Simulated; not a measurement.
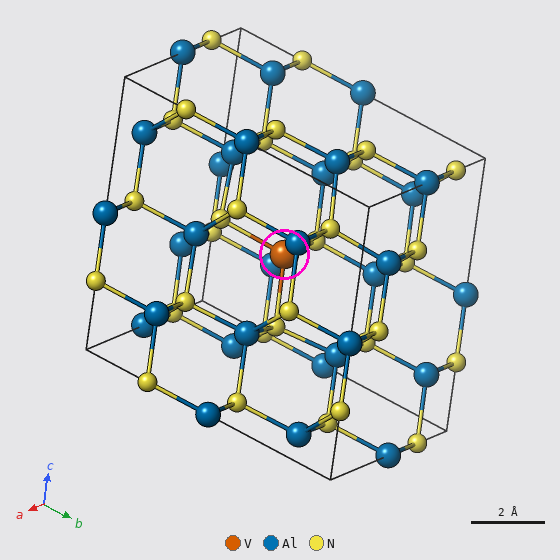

A ball-and-stick rendering, viewed slightly off an axis. The edges of the supercell are marked. The host is AlN, in a cell of 32 sites, and the cell carries a charge of -1. A ring marks the defect's site.

**What imperfection does the supercell contain?**

Vanadium on an aluminium site (a substitutional impurity). It is bonded to four N in a tetrahedral arrangement at about 2.0 to 2.1 Å.

Level of theory and settings: DFT PBE, scalar-relativistic, plane waves, PAW, a kinetic-energy cutoff of 420 eV, k-mesh 2×2×2, Gaussian smearing of 0.01 eV, collinear spins.

**Does a spin moment come with the defect?**

Yes, a net moment of 3.0 μB per cell in this solution.

The atoms were relaxed in the host's cell with the program, DFT PBE, scalar-relativistic, plane waves, PAW.

Time and hardware: the PBE relaxation behind this (32 atoms in its input) took 2.7 min of wall time on 4 threads of Arm Neoverse V1, with a peak memory of 1.1 GiB. The machine was shared with other jobs. The program was a development build.
